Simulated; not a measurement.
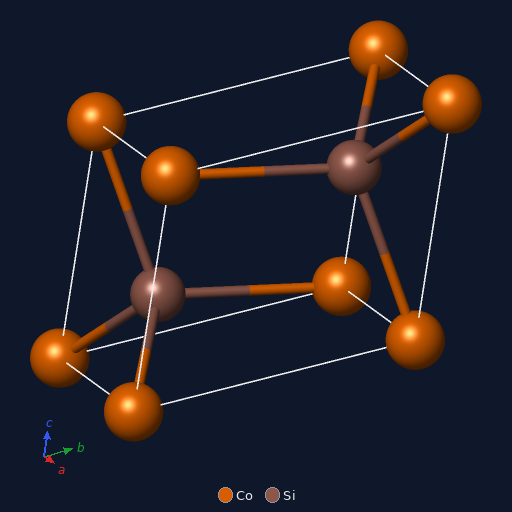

System: CoSi₂, space group Fm-3m (No. 225). The picture shows the cell.

The given structure:
```
CELL_PARAMETERS angstrom
0.00000 2.65625 2.65625
2.65625 0.00000 2.65625
2.65625 2.65625 0.00000
ATOMIC_POSITIONS crystal
Co 0.00000 0.00000 0.00000
Si 0.25000 0.25000 0.25000
Si 0.75000 0.75000 0.75000
```

Computed with an electronic-structure code: homogeneous strain of a crystal along one Voigt pattern with engineering shear, fractional coordinates fixed, by plane-wave density functional theory with PAW datasets, free energies less that of the undisturbed cell; scalar-relativistic. Level: PBEsol, no spin polarisation.

- wave cutoff: 420 eV
- k mesh: 16×16×16
- occupations: Gaussian
- smearing width: 0.15 eV
- k shift: (0, 0, 0) (mesh steps)
- start: relaxed
- strain pattern: (0, 1, 0, 0, 0, 0) (xx yy zz yz xz xy with engineering shear)

Describe the result: the energy change and tensile stress summed over the strain pattern against strain. The strain takes the values −0.0600, −0.0450, −0.0300, −0.0150, 0.0000, 0.0150, 0.0300, 0.0450, 0.0525, 0.0600.

The energy rises on both sides of the starting structure, which is therefore the lowest of these points. The energy change is 43.14 meV/atom at strain −0.0600 and 32.03 meV/atom at 0.0600; the lowest computed point is at strain 0.0000 (0.00 meV/atom), and no other minimum shows. The tensile stress summed over the strain pattern rises from −20.1 GPa at strain −0.0600 to 12.8 GPa at 0.0600, and changes sign near 0.000. The slope of stress against strain at the start, which at zero pressure is the clamped-ion constant C22, is 262 GPa.

```tsv
strain	energy change (meV/atom)	tensile stress summed over the strain pattern (GPa)
-0.0600	43.14	-20.1
-0.0450	23.23	-14.1
-0.0300	9.89	-8.8
-0.0150	2.36	-4.1
0.0000	0.00	0.0
0.0150	2.24	3.7
0.0300	8.60	7.1
0.0450	18.65	10.1
0.0525	24.94	11.4
0.0600	32.03	12.8
```

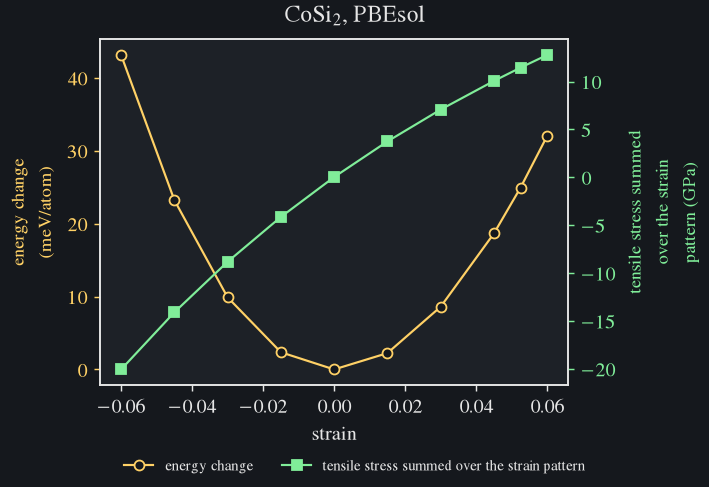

Note: no spin polarisation, a magnetic state may lie lower.

Cost: 10 of the runs behind this (PBEsol single point; inputs of 3 atoms) took 2.7 to 8.9 s of wall time each (median 6 s), on one thread of Intel Xeon 6975P-C (Granite Rapids). Launch command: `dft run input.yaml --threads 1 --pin off --max-ram 2560MiB --backend cpu --events-out ev --progress --plain --runs-dir out`. The hosts were shared with other jobs. The program was a development build.
